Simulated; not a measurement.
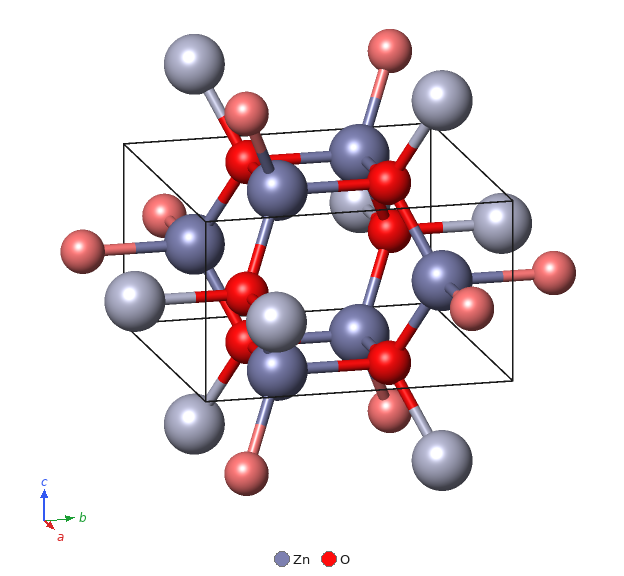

The figure gives a ball-and-stick picture of the atoms, viewed slightly off an axis. The frame is the conventional unit cell; atoms at its boundary are shown with their periodic copies. Bonded neighbours in the next cells are drawn too, in fainter colours. Cell: a = 5.61 Å, b = 5.61 Å, c = 3.28 Å, α = 90.00°, β = 90.00°, γ = 90.00°.

The initial geometry was a structure listed in the Materials Project. Earlier steps of the study may have refined or changed the cell and positions. The program was used for an electronic-structure calculation on it.

What structure is drawn here?

Answer. It has the composition ZnO. Symmetry: P4_2/mnm (No. 136), primitive tetragonal lattice. There are 8 atoms in the cell: 4 Zn, 4 O. The neighbours of Zn are four O in a distorted tetrahedral arrangement at about 2.0 Å. The neighbours of O are four Zn in a distorted tetrahedral arrangement at about 2.0 Å. The bonds build a three-dimensional framework.

All computed values are from DFT PBE, scalar-relativistic, plane waves, PAW. Settings: 420 eV cutoff, 6×6×8 k-mesh, Gaussian smearing of 0.02 eV, no spin polarisation.

Does it come out as a metal, or with a gap?

Answer. A semiconductor at this level, with a gap of 0.76 eV, direct.

What are the atomic charges by Bader's partition?

Answer. Zn +1.22 e; O -1.22 e.

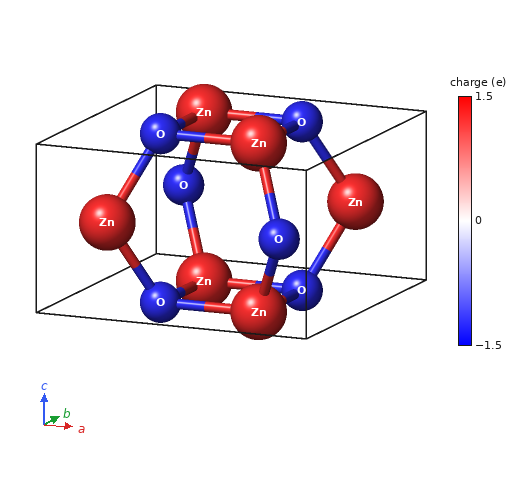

The atoms coloured by those charges. The run's cell of 8 atoms is drawn.

Is the structure relaxed at this level of theory?

Answer. Yes. The largest force is 0.01 eV/Å. The pressure is 0.0 GPa, close to zero.

A run of the PBE single point behind this (8 atoms in its input) took 5.1 min (wall time) on one thread of Intel Xeon at 2.5 GHz (Skylake/Cascade Lake), with a peak memory of 0.67 GiB. Launch command: `dft run input.yaml --threads 1 --pin off --max-ram 2560MiB --backend cpu --events-out ev --progress --plain --runs-dir out`. The host was shared with other jobs. The program was a development build.
